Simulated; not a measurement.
ZrO₂: single-point calculation

System: ZrO₂ (Fm-3m, 3 atoms in the cell).
Method: DFT, PBE, all-electron LAPW.

The structure derives from an entry of the Crystallography Open Database. The run did not end well.

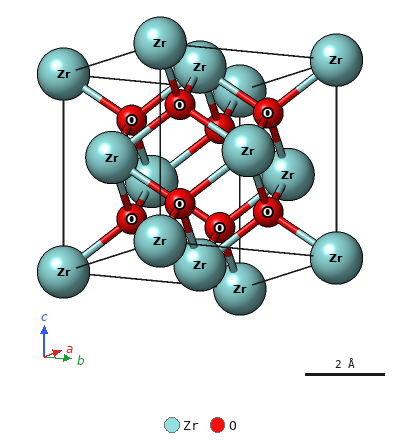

**Figure 1.** The structure (ball-and-stick view of the cell 4 times as large as that of the calculation, set on its symmetry axes, seen at an oblique angle).

Input file
```yaml
crystal:
  lattice:
    - [0.0, 2.54471887795, 2.54471887795]
    - [2.54471887795, 0.0, 2.54471887795]
    - [2.54471887795, 2.54471887795, 0.0]
  atoms:
    - { symbol: Zr, position: [0.0, 0.0, 0.0] }
    - { symbol: O, position: [0.25, 0.25, 0.25] }
    - { symbol: O, position: [0.75, 0.75, 0.75] }
  symmetry: { detect: false }
kpoints:
  mp_grid: { grid: [8, 8, 8] }
scf:
  occupations: { method: fixed }
hamiltonian:
  xc: pbe
  pseudopotentials: { kind: all_electron, lapw: { basis_error: 0.001 } }
output:
  forces: true
  stress: true
  eigenvalues: true
  eigenstates:
    nscf_kmesh: { grid: [12, 12, 12] }
    de_dk: true
    e_range: [-9, 13.88642769628]
  optics:
    e_range: [0, 30]
    de: 0.2
    sigma: 0.25
    bands: { spectra_wanted_up_to: 30 }
    nscf_kmesh: { grid: [12, 12, 12] }
checkpoint:
  write: ck
  write_wavefunctions: false
```

Hardware: 2 threads of Arm Neoverse V2, 24 GiB of memory available, shared host.

Launched with:
```bash
dft run input.yaml --threads 2 --pin off --max-ram 6144MiB --backend cpu --events-out ev --progress --plain --runs-dir out
```

What the program printed
```
LAPW: plane waves up to 9.070 Å⁻¹, error target 1.0e-3 eV per atom; small_component_spin mean_spin; O in spheres of 1.034 Å, 8 of its electrons in bands, Dirac shells []; Zr in spheres of 1.170 Å, 30 of its electrons in bands, Dirac shells [] (how accurate: hamiltonian.pseudopotentials.lapw.basis_error, Limitations)
Engine: dft, aarch64-unknown-linux-gnu
Pseudopotentials: kind: all_electron
Pseudopotential: Zr, LAPW, valence charge 30, lapw/all_electron/scalar/gaussian/Zr, Koelling and Harmon's equation, gaussian nucleus
Pseudopotential: O, LAPW, valence charge 8, lapw/all_electron/scalar/gaussian/O, Koelling and Harmon's equation, gaussian nucleus
Functional definition: PBE
  parameter kappa = 0.804
  parameter beta = 0.06672455060314922
  exchange = pbe_x(kappa = kappa, mu = beta*pi^2/3)
  correlation = pbe_c(beta = beta)
davidson cushion auto → on  (no smearing: the cushion is to keep the highest requested band from converging to the state above it; pin scf.eigensolver.cushion to override)
Crystal: 3 atoms, lattice volume = 32.957 Å³
Basis set: ecut = 313.44435920504026 eV, 411 PW (Γ), exchange–correlation at level 2
Bands: 28, of which v1, the nominal top of the filled ones, is band 23 counted from 1 (22 counted from 0)
Symmetry: 1 space group operations
k-points: 260 of 512 (time reversal used)
Non-local potential: Zr, projectors of the file, none
Non-local potential: O, projectors of the file, none
Initial density: superposition of atomic densities (chi_scale 0.1, normalization cell, long waves kept (reshape's long-wave potential 0.00 eV rms))
Initial wavefunctions: plane waves of lowest kinetic energy (no species holds an atomic orbital)
Functional: x = pbe(κ = 0.804, μ = 0.2195149727645171), c = pbe(β = 0.06672455060314922)
iter 1 solved again at ethr=1.46e-2 eV; its pass at ethr=1.00e-1 eV (dr2=6.72e0 eV) is discarded
SCF iter   1: F=—  HF=-102033.287181 eV  |F-HF|=—  |Δ(HF+E_count)|=         —  Δρ=1.32e-1  dr2=6.72e0  ethr=1.46e-2  ⟨swp⟩=2.0  Hψ=46234  notcnv=0
preconditioner: auto → none  [insulator: Δε(μ)=6.955 eV  Ē_g=19.490 eV  n_scr=14 (ndim 8)  ℏωp=30.3 eV  f_vac=0.003  ε∞_Penn≈3.4]
SCF iter   2: F=—  HF=-102030.684895 eV  |F-HF|=—  |Δ(HF+E_count)|=    2.60e0  Δρ=6.48e-2  dr2=1.57e0  ethr=1.46e-2  ⟨swp⟩=3.0  Hψ=22028  notcnv=0
SCF iter   3: F=—  HF=-102029.030001 eV  |F-HF|=—  |Δ(HF+E_count)|=    1.65e0  Δρ=2.68e-2  dr2=2.80e-1  ethr=3.41e-3  ⟨swp⟩=3.0  Hψ=24028  notcnv=0
SCF iter   4: F=—  HF=-102029.036854 eV  |F-HF|=—  |Δ(HF+E_count)|=         —  Δρ=1.40e-2  dr2=9.19e-2  ethr=6.08e-4  ⟨swp⟩=3.0  Hψ=24036  notcnv=0
the basis was enlarged: its passes take 170.5 KiB over the memory plan, 2 of 2 planned eigensolver slots
SCF iter   5: F=—  HF=-102029.000436 eV  |F-HF|=—  |Δ(HF+E_count)|=   3.64e-2  Δρ=8.82e-3  dr2=3.57e-2  ethr=2.00e-4  ⟨swp⟩=2.8  Hψ=22837  notcnv=0
iter 6 solved again at ethr=4.72e-6 eV; its pass at ethr=7.76e-5 eV (dr2=2.17e-3 eV) is discarded
SCF iter   6: F=—  HF=-102028.982890 eV  |F-HF|=—  |Δ(HF+E_count)|=   1.75e-2  Δρ=2.18e-3  dr2=2.17e-3  ethr=4.72e-6  ⟨swp⟩=2.0  Hψ=39296  notcnv=0
SCF iter   7: F=—  HF=-102028.981740 eV  |F-HF|=—  |Δ(HF+E_count)|=   1.15e-3  Δρ=2.77e-4  dr2=3.49e-5  ethr=4.72e-6  ⟨swp⟩=2.9  Hψ=23421  notcnv=0
SCF iter   8: F=—  HF=-102028.981718 eV  |F-HF|=—  |Δ(HF+E_count)|=   2.19e-5  Δρ=2.88e-5  dr2=3.66e-7  ethr=7.60e-8  ⟨swp⟩=3.0  Hψ=23518  notcnv=0
SCF iter   9: F=—  HF=-102028.981718 eV  |F-HF|=—  |Δ(HF+E_count)|=   1.40e-7  Δρ=7.78e-7  dr2=2.14e-10  ethr=7.97e-10  ⟨swp⟩=3.0  Hψ=23922  notcnv=0
SCF iter  10: F=-102028.981718 eV  HF=-102028.981718 eV  |F-HF|=1.46e-11  |Δ(HF+E_count)|=  6.69e-10  Δρ=8.16e-8  dr2=2.18e-12  ethr=1.08e-11 (applied; sched 1.00e-12)  ⟨swp⟩=3.0  Hψ=22866  notcnv=0
SCF 1 converged in 10 iterations: F = -102028.981718 eV  dr2 = 2.18e-12
```

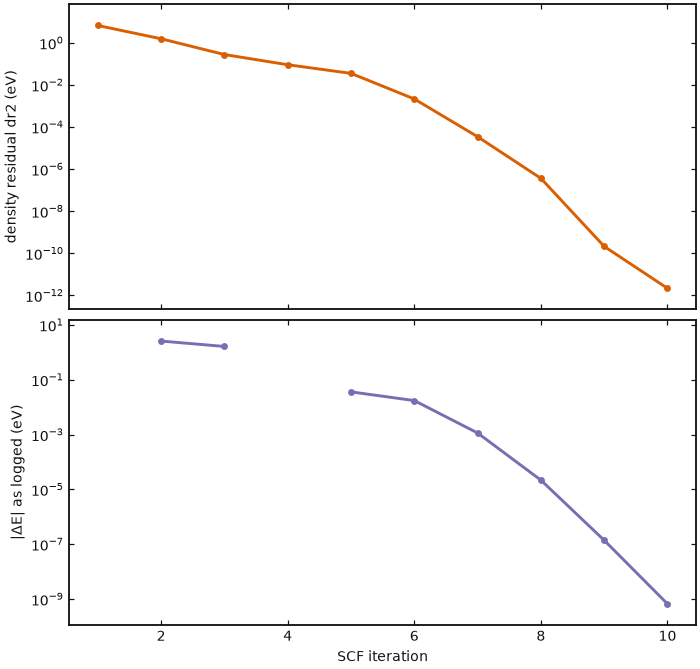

**Figure 2.** Convergence of the self-consistent field: density residual dr2 and size of the energy change against the SCF iteration. The run ended after 10 iterations.

```
NSCF: frozen V_eff on 868 k-points
```

Outcome

- outcome: stopped at the time limit
- space group (tolerance 0.01 Å): Fm-3m (225)
- wall time: 2.7 min (CPU time 5.3 min)
- peak memory: 0.84 GiB

Settings chosen away from the usual ones: crystal.symmetry = {"detect": false}, hamiltonian.xc = "pbe". The run was cut off by its time limit, so the output is incomplete.
